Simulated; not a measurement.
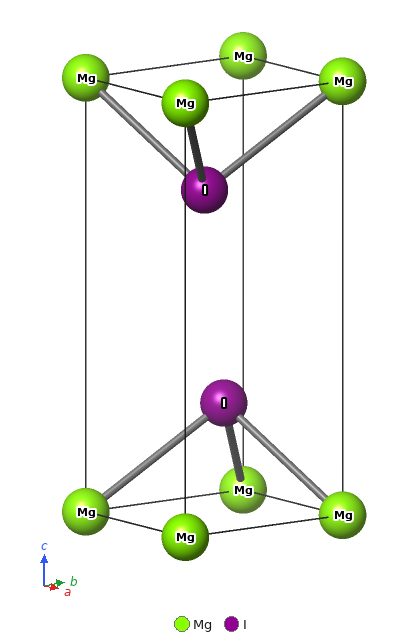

View slightly off an axis, drawn as a ball-and-stick model. The edges of the conventional unit cell are marked. Cell: a = 4.189 Å, b = 4.189 Å, c = 7.061 Å, α = 90.00°, β = 90.00°, γ = 120.00°.

It has the composition MgI2. Space group P-3m1 (No. 164), lattice primitive hexagonal. Type of structure: cadmium iodide (CdI₂, 1T) type. The cell has 3 atoms, namely 1 Mg, 2 I. Mg is linked to six I in an octahedral arrangement at about 2.9 Å. Each I atom has three Mg in a trigonal pyramidal arrangement at about 2.9 Å around it. The contacts within bonding distance build MgI2 layers parallel to (001).

The initial geometry was a structure listed in the Materials Project, with elements exchanged, so it need not be a known form of the compound. The geometry comes from a coarse first relaxation with DFT r2SCAN, scalar-relativistic, plane waves, PAW.

The r2SCAN cell relaxation behind this (3 atoms in its input) took 25 s (wall time) on one thread (processor not recorded). The program was a development build.
